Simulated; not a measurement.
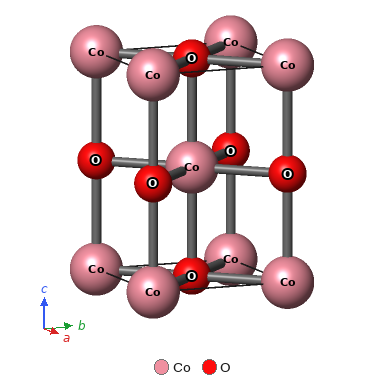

System: CoO, space group I4/mmm (No. 139). The picture shows the conventional cell.

Structure:
```cif
data_structure
_symmetry_space_group_name_H-M 'P 1'
_symmetry_Int_Tables_number 1
_cell_length_a 3.1024
_cell_length_b 3.1024
_cell_length_c 3.1024
_cell_angle_alpha 122.221
_cell_angle_beta 122.221
_cell_angle_gamma 86.194
_cell_volume 20.36
loop_
_atom_site_label
_atom_site_type_symbol
_atom_site_fract_x
_atom_site_fract_y
_atom_site_fract_z
_atom_site_occupancy
Co1 Co 0.00000 0.00000 0.00000 1
O1 O 0.50000 0.50000 0.00000 1
```

How it was computed, with an electronic-structure code: third-order Birch-Murnaghan fit to density functional energies at scaled volumes of the given relaxed cell, shape and atoms relaxed at each volume (as far as symmetry leaves them free); energies count from the fitted minimum; plane waves with PAW datasets, Γ-centred k mesh. Level: PBE+U, collinear spin. Hubbard U_eff: Co d 3.32 eV. The state reached is ferromagnetic.

wave cutoff 420 eV; k mesh 16×16×16; occupations Gaussian; smearing width 0.01 eV.

What does the calculation give for the energy above the minimum, pressure and largest moment against volume? The volume takes the values 9.568, 9.873, 10.179, 10.484, 10.789 Å³/atom.

A third-order Birch–Murnaghan fit gives V0 = 10.18 Å³/atom, B0 = 160 GPa and B′ = 5.2. The energy above the minimum is 20.8 meV/atom at volume 9.568 Å³/atom and 16.2 meV/atom at 10.789 Å³/atom; the lowest computed point is at volume 10.179 Å³/atom (0.0 meV/atom), and no other minimum shows. The pressure falls from 11.54 GPa at volume 9.568 Å³/atom to −8.03 GPa at 10.789 Å³/atom, and changes sign near 10.18 Å³/atom. The largest moment rises from 2.56 μB at volume 9.568 Å³/atom to 2.60 μB at 10.789 Å³/atom.

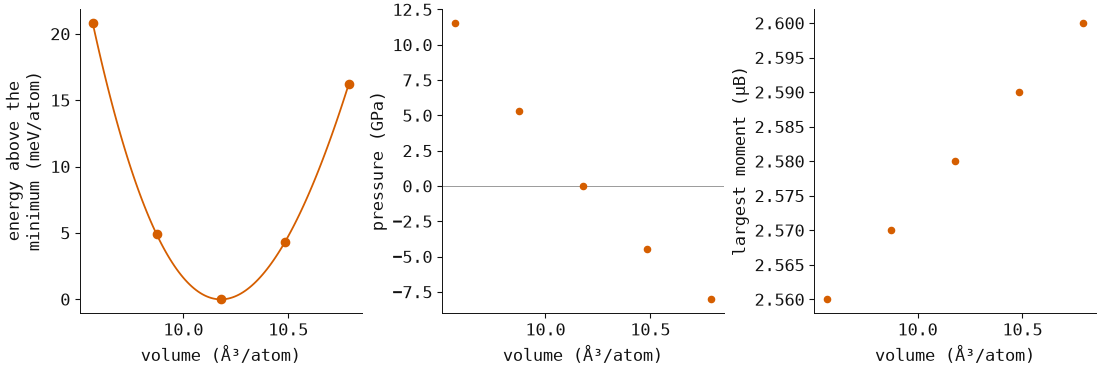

Keep in mind: a crossing between the sampled k points may be missed; another magnetic order may lie lower; bands overlap; the gap is small or closes, and spin-orbit coupling could change it; narrow smearing for a metal; state may not be the lowest.

Wall time of the runs with 2 atoms in the input, where recorded: PBE+U cell relaxation, 92 s; PBE+U fixed-volume relaxation (4 runs), 1.9 to 2.3 min each. They ran on one thread of Arm Neoverse V1. Launch command: `dft run input.yaml --threads 1 --pin off --max-ram 2560MiB --backend cpu --events-out ev --progress --plain --runs-dir out`. Each time covers all that its run computed. The hosts were shared, so the times are rough. The program was a development build.
